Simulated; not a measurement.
This input was run:

```
crystal:
  lattice:
    - [2.0068946204, 1.1586811493, 6.5882293295]
    - [-2.0068946204, 1.1586811493, 6.5882293295]
    - [0.0, -2.3173622986, 6.5882293295]
  atoms:
    - { symbol: In, position: [0.5006061731, 0.5006061731, 0.5006061731] }
    - { symbol: Ga, position: [0.00023913, 0.00023913, 0.00023913] }
    - { symbol: P, position: [0.1193019154, 0.1193019154, 0.1193019154] }
    - { symbol: P, position: [0.6298517815, 0.6298517815, 0.6298517815] }
basis:
  ecutwfc: 500
kpoints:
  mp_grid: { grid: [12, 12, 12] }
  band_path:
    path:
      - [[0.0, 0.0, 0.0], [-0.5, -0.5, -0.5], [-0.5, -0.18728717, -0.81271283]]
      - [[-0.18728717, 0.18728717, -0.5], [0.0, 0.0, -0.5], [0.0, 0.0, 0.0], [0.0, 0.34364358, -0.34364358]]
      - [[-0.34364358, 0.0, -0.65635642], [-0.5, 0.0, -0.5], [0.0, 0.0, 0.0]]
    npoints: 14
hamiltonian:
  xc: r2scan
scf:
  occupations: { method: gaussian, width: 0.02 }
  n_extra_bands: 10
output:
  forces: true
  stress: true
  eigenvalues: true
  populations: true
  dos: { projected: true, de: 0.02, nscf_kmesh: { grid: [18, 18, 18] } }
  bader: true
  write_density: true
  write_potential: true
  elf: true
  volumetric_format: npy
```

Command:
```bash
dft run input.yaml --threads 1 --pin off --max-ram 2560MiB --backend cpu --events-out ev --progress --plain --runs-dir out
```

Predict the main features of the band structure. The path is Γ–T–H2|H0–L–Γ–S0|S2–F–Γ.

The material is gapped. The gap along this path is 1.08 eV and direct: both edges lie at Γ. Two bands meet at the valence-band top at Γ: it is doubly degenerate (spin aside). The top valence band spans 2.1 eV and the lowest conduction band 2.8 eV. The direct gaps are 1.08 eV at Γ, 3.95 eV at L and 1.95 eV at T.

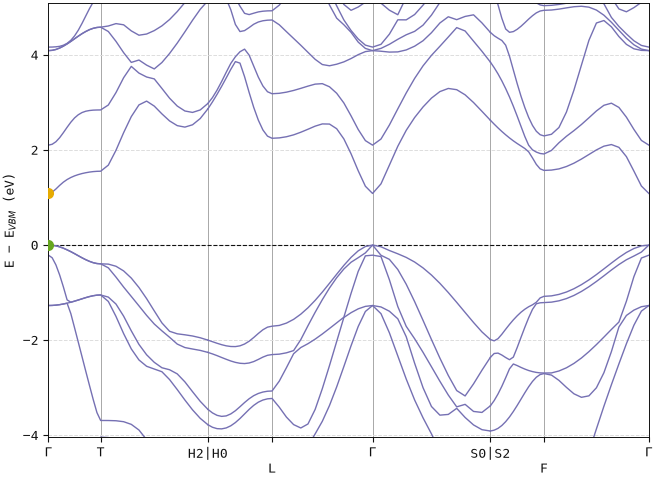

Band structure. Energies are counted from the top of the valence band.

Run time: a run of the r2SCAN single point behind this (4 atoms in its input) needed 8.2 min of wall time on one thread of Intel Xeon Platinum 8259CL (Skylake/Cascade Lake), with a peak memory of 1.4 GiB. The host was shared, so the time is rough. The program was a development build.
